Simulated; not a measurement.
**Single-point calculation, with input and output: BaSrO$_{2}$**

- system: BaSrO$_{2}$ (4 atoms in the cell)
- method: DFT PBE, scalar-relativistic, plane waves, PAW, no spin polarisation

The structure derives from a Materials Project entry. It belongs to a series of runs on one base structure; here: a random strain and shift of atoms within the space group.

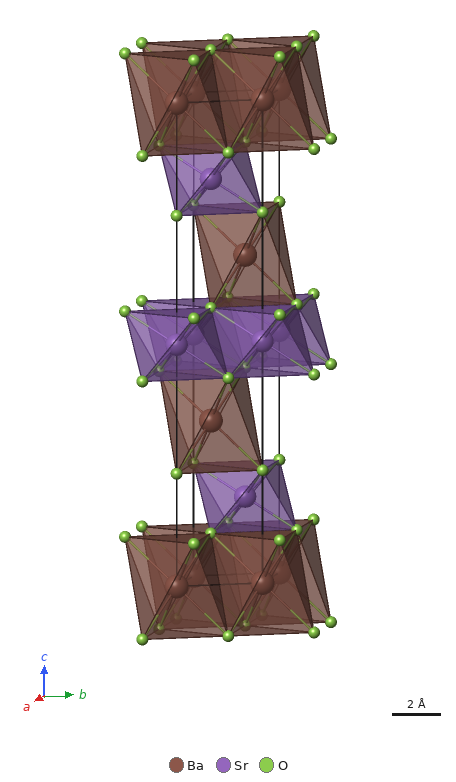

**Figure 1.** The structure (polyhedral view of the cell 3 times as large as that of the calculation, set on its symmetry axes, seen slightly off an axis; polyhedra are completed across the faces of the cell).

**Results in brief**

- outcome: converged
- space group (tolerance 0.01 Å): R-3m (166)
- electrons treated: 32
- free energy: −10633.2877 eV
- Fermi energy: 7.838 eV
- gap on the k-point mesh: 1.71 eV
- pressure: −5.95 GPa
- largest force (length of the vector): 1.780 eV/Å
- hardware: 1 thread of an x86-64 CPU, shared host
- wall time: 20 s
- peak memory: 0.45 GiB

**The input**
```yaml
crystal:
  lattice:
    - [1.9181280647, 1.1074317545, 6.8448318863]
    - [-1.9181280647, 1.1074317545, 6.8448318863]
    - [0.0, -2.214863509, 6.8448318863]
  atoms:
    - { symbol: Ba, position: [0.0, 0.0, 0.0] }
    - { symbol: Sr, position: [0.5, 0.5, 0.5] }
    - { symbol: O, position: [0.7668020732, 0.7668020732, 0.7668020732] }
    - { symbol: O, position: [0.2331979268, 0.2331979268, 0.2331979268] }
basis:
  ecutwfc: 420
kpoints:
  mp_grid: { grid: [9, 9, 9] }
hamiltonian:
  xc: pbe
scf:
  occupations: { method: gaussian, width: 0.02 }
output:
  forces: true
  stress: true
  eigenvalues: true
```

Launched with:
```bash
dft run input.yaml --threads 1 --pin off --max-ram 1331MiB --backend cpu --events-out ev --progress --plain --runs-dir out
```

**Log**
```
basis.fft_grid_basis auto: the FFT boxes are laid along the combinations [[1, 0, -1], [0, 1, -1], [0, 0, 1]] of the cell's own vectors, 3.836, 3.836 and 7.194 Å long. The dense box has 27×27×50 points. Along the cell's own vectors, as sized, it would have 50×50×50, 3.43 times as many. Of the 12 symmetry operations that the crystal satisfies within crystal.symmetry.tolerance (time reversal apart; of a slab, those that keep its plane) the dense box along the cell's own vectors carries 12, and the one as laid loses 8 of those. basis.fft_grid_basis: typed keeps the cell's own vectors: state it where this run's energies or levels are differenced outside the engine with another run's, or held beside a run that keeps those vectors.
Engine: dft, x86_64-unknown-linux-gnu
Pseudopotentials: kind: paw
Pseudopotential: Ba, paw, valence charge 10, recommended cutoff 420 eV (normal), Ba.paw
Pseudopotential: Sr, paw, valence charge 10, recommended cutoff 420 eV (normal), Sr.paw
Pseudopotential: O, paw, valence charge 6, recommended cutoff 420 eV (normal), O.paw
Functional definition: PBE
  parameter kappa = 0.804
  parameter beta = 0.06672455060314922
  exchange = pbe_x(kappa = kappa, mu = beta*pi^2/3)
  correlation = pbe_c(beta = beta)
Crystal: 4 atoms, lattice volume = 87.239 Å³
Basis set: ecut = 420 eV, 1703 PW (Γ), FFT grids on a1−a3, a2−a3, a3, exchange–correlation on 54×54×100 points (8 copies of the dense FFT grid, shifted against one another)
Bands: 20, of which v1, the nominal top of the filled ones, is band 16 counted from 1 (15 counted from 0)
Symmetry: 12 space group operations
Space group: R-3m (ITA 166), of the structure as read, at distance tolerance 4.4e-5 Å
k-points: 85 of 729
Non-local potential: Ba, projectors of the file, l = 0: 3, l = 1: 2, l = 2: 2, l = 3: 2
Non-local potential: Sr, projectors of the file, l = 0: 3, l = 1: 2, l = 2: 2
Non-local potential: O, projectors of the file, l = 0: 2, l = 1: 2, l = 2: 1
PAW form: soft (Blöchl's): semilocal exchange-correlation on the pseudo side does not see the compensation charge
PAW one-centre angular grid: Ba, 194 points (default); XC on 64 Gauss nodes
PAW one-centre angular grid: Sr, 110 points (default); XC on 64 Gauss nodes
PAW one-centre angular grid: O, 110 points (default); XC on 64 Gauss nodes
Initial density: superposition of atomic densities (neutral atoms: chi_scale 0, normalization atom), corrected by the library's trained network
Initial wavefunctions: pseudopotential atomic-orbital guess
Functional: x = pbe(κ = 0.804, μ = 0.2195149727645171), c = pbe(β = 0.06672455060314922)
SCF iter   1: F=—  HF=-10633.286940 eV  |F-HF|=—  |Δ(HF+E_count)|=         —  Δρ=1.02e-3  dr2=5.50e-4  ethr=1.77e-3  ⟨swp⟩=9.4  Hψ=11353  notcnv=0
preconditioner: auto → Resta (q_TF=auto, 2.308 Å⁻¹)  ε∞=3.8  [insulator: Δε(μ)=1.688 eV  Ē_g=12.473 eV  σ=0.020 eV  W_gap=1.00  n_scr=22 (ndim 8)  ℏωp=21.0 eV  f_vac=0.000  D(μ)=0.00/eV (n_scr^D=0)  ε∞_Penn≈3.8]
SCF iter   2: F=—  HF=-10633.287222 eV  |F-HF|=—  |Δ(HF+E_count)|=   2.83e-4  Δρ=7.48e-4  dr2=4.27e-4  ethr=1.72e-6  ⟨swp⟩=2.9  Hψ=4840  notcnv=0
SCF iter   3: F=—  HF=-10633.287599 eV  |F-HF|=—  |Δ(HF+E_count)|=   3.77e-4  Δρ=2.81e-4  dr2=4.77e-5  ethr=1.33e-6  ⟨swp⟩=2.0  Hψ=2484  notcnv=0
SCF iter   4: F=—  HF=-10633.287665 eV  |F-HF|=—  |Δ(HF+E_count)|=   6.59e-5  Δρ=8.57e-5  dr2=6.89e-6  ethr=1.49e-7  ⟨swp⟩=2.0  Hψ=2543  notcnv=0
SCF iter   5: F=—  HF=-10633.287672 eV  |F-HF|=—  |Δ(HF+E_count)|=   6.63e-6  Δρ=5.08e-5  dr2=2.30e-6  ethr=2.15e-8  ⟨swp⟩=2.5  Hψ=2840  notcnv=0
SCF iter   6: F=—  HF=-10633.287672 eV  |F-HF|=—  |Δ(HF+E_count)|=   2.49e-8  Δρ=2.60e-5  dr2=6.40e-7  ethr=7.20e-9  ⟨swp⟩=1.2  Hψ=1847  notcnv=0
SCF iter   7: F=—  HF=-10633.287671 eV  |F-HF|=—  |Δ(HF+E_count)|=   1.09e-7  Δρ=1.09e-5  dr2=1.23e-7  ethr=2.00e-9  ⟨swp⟩=2.0  Hψ=2730  notcnv=0
SCF iter   8: F=-10633.287671 eV  HF=-10633.287671 eV  |F-HF|=9.06e-9  |Δ(HF+E_count)|=   2.57e-8  Δρ=3.62e-6  dr2=1.35e-8  ethr=3.13e-10  ⟨swp⟩=4.5  Hψ=6599  notcnv=0
SCF 1 converged in 8 iterations: F = -10633.287671 eV  dr2 = 1.35e-8
  greatest PAW one-centre occupation: 0.987 electrons in one spin orbital (limit 2), on the Sr atom at site 1 (counted from 0), in its partial waves of l = 0
SCF converged after 8 iterations
Free energy (F): -10633.287671 eV
Harris-Foulkes:  -10633.287671 eV  (|F-HF|=9.06e-9)
Internal energy: -10633.287671 eV  (E = F + TS)
E sigma→0 (E₀):  -10633.287671 eV
Fermi energy:    7.838390 eV
--- Per-component energies (eV) ---
  E_band       = -119.942253
  E_kinetic    = 759.698315
  E_local      = -1611.361924  (includes V_loc(G=0)·N_el)
  E_nonlocal   = 354.468149
  E_hartree    = 505.448307
  E_xc         = -490.488610
  E_vxc        = -487.802188  (∫ρ·V_xc dr)
  E_paw        = -8234.938108  (= ΣΔE_a)
  E_vpaw       = -145.842949  (= ΣTr[D̂ρ^β])
  E_aug_tail   = 0.004753  (compensation charges beyond the density's cutoff)
  E_ewald      = -1916.118553
  E_smearing   = -0.000000  (= −TS)
  E_closure    = 0.000000  (closes the sum)
  Σ components = -10633.287671   (vs F -10633.287671, Δ=0.00e0)
--- Forces (eV/Å), atoms counted from 1 ---
  atom   1  Ba     0.00000000     0.00000000     0.00000000
  atom   2  Sr    -0.00000000     0.00000000     0.00000000
  atom   3  O      0.00000000     0.00000000    -1.77979476
  atom   4  O     -0.00000000    -0.00000000     1.77979476
  max |Σ_I F_I| component: 4.44e-16 eV/Å
--- Stress (GPa, compression-positive) ---
       -2.549881       0.000000       0.000000
        0.000000      -2.549881       0.000000
        0.000000       0.000000     -12.749443
  P = ⅓ Tr σ = -5.9497 GPa (-59.497 kbar)
--- Band table (eV; the first three rows and the last of 85) ---
  k-point 0: bands = ["-25.1422", "-20.0284", "-8.7821", "-7.9003", "-6.9721", "-6.9721", "-6.3947", "-4.6822", "-4.6592", "-4.6592", "5.1736", "6.1448", "6.1448", "6.8146", "6.9848", "6.9848", "9.0167", "10.7551", "11.2668", "11.2668"]
  k-point 1: bands = ["-25.1365", "-20.0088", "-8.7209", "-8.0610", "-6.9867", "-6.8546", "-6.4457", "-4.8032", "-4.6972", "-4.6963", "5.3477", "6.1845", "6.2034", "6.6104", "6.7754", "6.9321", "9.3484", "10.8621", "11.0801", "11.5353"]
  k-point 2: bands = ["-25.1221", "-19.9586", "-8.5827", "-8.3184", "-7.0234", "-6.7686", "-6.5192", "-5.1264", "-4.7879", "-4.7265", "5.6429", "6.0169", "6.2756", "6.4095", "6.6224", "6.8095", "9.6574", "10.7915", "11.7347", "12.2874"]
  k-point 84: bands = ["-25.1364", "-20.0093", "-8.5941", "-8.2179", "-6.9868", "-6.8852", "-6.3829", "-4.8019", "-4.7011", "-4.6963", "5.7085", "5.8258", "6.2858", "6.4756", "6.7598", "6.7951", "9.5419", "10.8166", "11.6293", "11.9962"]
```

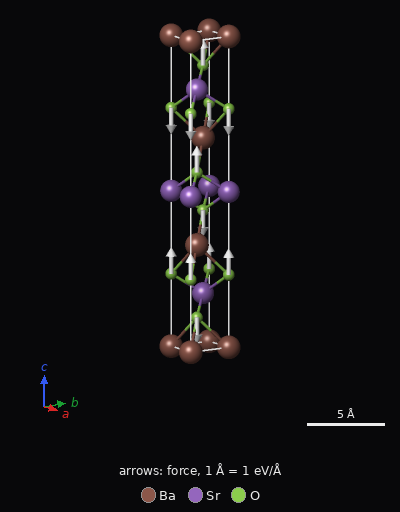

**Figure 2.** Forces on the atoms as white arrows (ball-and-stick view of the cell 3 times as large as that of the calculation, set on its symmetry axes, seen slightly off an axis). The largest act on O3, O4 (1.78 eV/Å). Atoms are counted from 1 in the order of the input and aren't labelled in the picture. The geometry is not a stationary point of this energy.

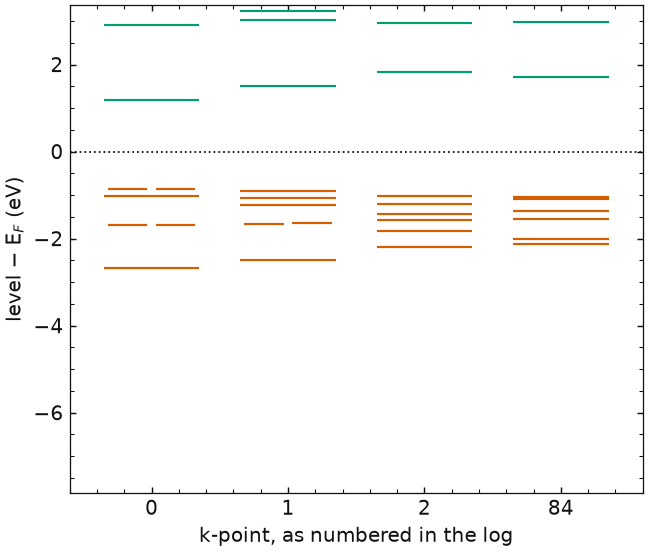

**Figure 3.** Kohn–Sham levels near the Fermi level (dotted) at the few k-points that the log prints; levels within 0.02 eV of each other stand side by side. Among these points the highest filled and lowest empty levels are 2.03 eV apart; the gap on the full mesh, 1.71 eV, has an edge at a point that isn't printed.
